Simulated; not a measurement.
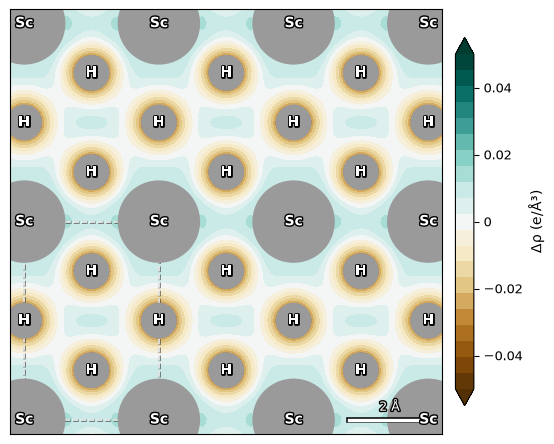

ScH₃: difference of two self-consistent densities at the same geometry, ρ(PBEsol) − ρ(r2SCAN), on the (100) plane of the conventional cell. Grey discs cover the cores, where the PAW densities can't be compared. Cores are masked to 1.0 Å (Sc) and 0.4 Å (H).

Space group I4/mmm. The cell comes from a database of computed structures, not from a measurement.

Both runs: unnamed code, scalar-relativistic, plane waves and PAW, cutoffs of 420 and 500 eV, same k-points and PAW files (made with PBE).

Question: What differs between the two levels of theory?

Answer: Against r2SCAN, and outside the masked cores, the largest gain, 0.012 e/Å³, lies 1.1 Å from a scandium nucleus and 1.3 Å from a hydrogen one, and the largest loss lies at the edge of the masked core of H.
- Bader charges are Sc +1.75 and H −0.63 to −0.49 e with r2SCAN and Sc +1.61 and H −0.59 to −0.43 e with PBEsol.
- At this volume the pressure is −1 GPa with r2SCAN and −4 GPa with PBEsol.

Run times: 39 s (PBEsol) and 50 s (base cell), on 1 thread of Arm Neoverse N1, on a shared host.
